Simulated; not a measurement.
System: AlNi₃, space group Fm-3m (No. 225).

The given structure:
```yaml
crystal:
  lattice:
    - [0.00000, 2.80189, 2.80189]
    - [2.80189, 0.00000, 2.80189]
    - [2.80189, 2.80189, 0.00000]
  atoms:
    - { symbol: Al, position: [0.50000, 0.50000, 0.50000] }
    - { symbol: Ni, position: [0.25000, 0.25000, 0.25000] }
    - { symbol: Ni, position: [0.00000, 0.00000, 0.00000] }
    - { symbol: Ni, position: [0.75000, 0.75000, 0.75000] }
```

How it was computed, with an electronic-structure code: one atom of a crystal moved along a line, all else fixed, by plane-wave density functional theory with PAW datasets, free energies less that of the undisturbed cell; scalar-relativistic. Level: r2SCAN, no spin polarisation.

- wave cutoff: 500 eV
- k mesh: 14×14×14
- occupations: Gaussian
- smearing width: 0.15 eV
- k shift: (0, 0, 0) (mesh steps)
- start: relaxed
- moved atom: 3
- direction: (0, 0, −1) (Cartesian unit vector)

Predict the energy change and force along the direction (sum over moved atoms) against displacement. The displacement takes the values −0.60, −0.36, 0.00, 0.48 Å.

The energy rises on both sides of the starting structure, which is therefore the lowest of these points. The energy change is 1.80 eV/cell at displacement −0.60 Å and 1.13 eV/cell at 0.48 Å; the lowest computed point is at displacement 0.00 Å (0.00 eV/cell). The force along the direction (sum over moved atoms) falls from 6.2 eV/Å at displacement −0.60 Å to −4.9 eV/Å at 0.48 Å, and changes sign near 0.00 Å.

| displacement (Å) | energy change (eV/cell) | force along the direction (sum over moved atoms) (eV/Å) |
| --- | --- | --- |
| −0.60 | 1.80 | 6.2 |
| −0.36 | 0.63 | 3.6 |
| 0.00 | 0.00 | 0.0 |
| 0.48 | 1.13 | −4.9 |

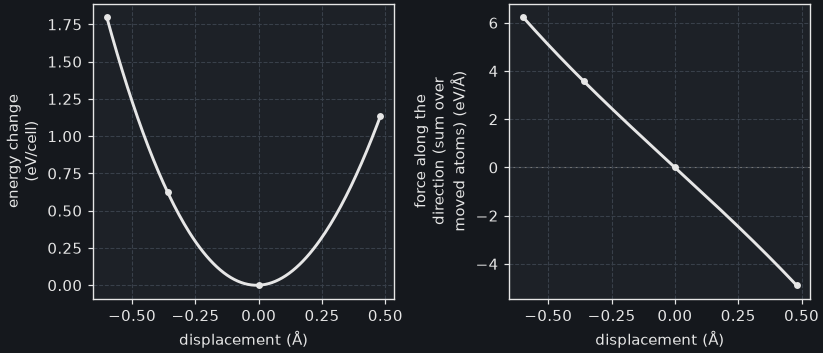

Caveats: no spin polarisation, a magnetic state may lie lower.

Time and hardware: 4 of the runs behind this (r2SCAN single point; inputs of 4 atoms) took 17 to 86 s of wall time each, on one thread of Arm Neoverse V2. Launch command: `dft run input.yaml --threads 1 --pin off --max-ram 2560MiB --backend cpu --events-out ev --progress --plain --runs-dir out`. The hosts were shared with other jobs. The program was a development build.
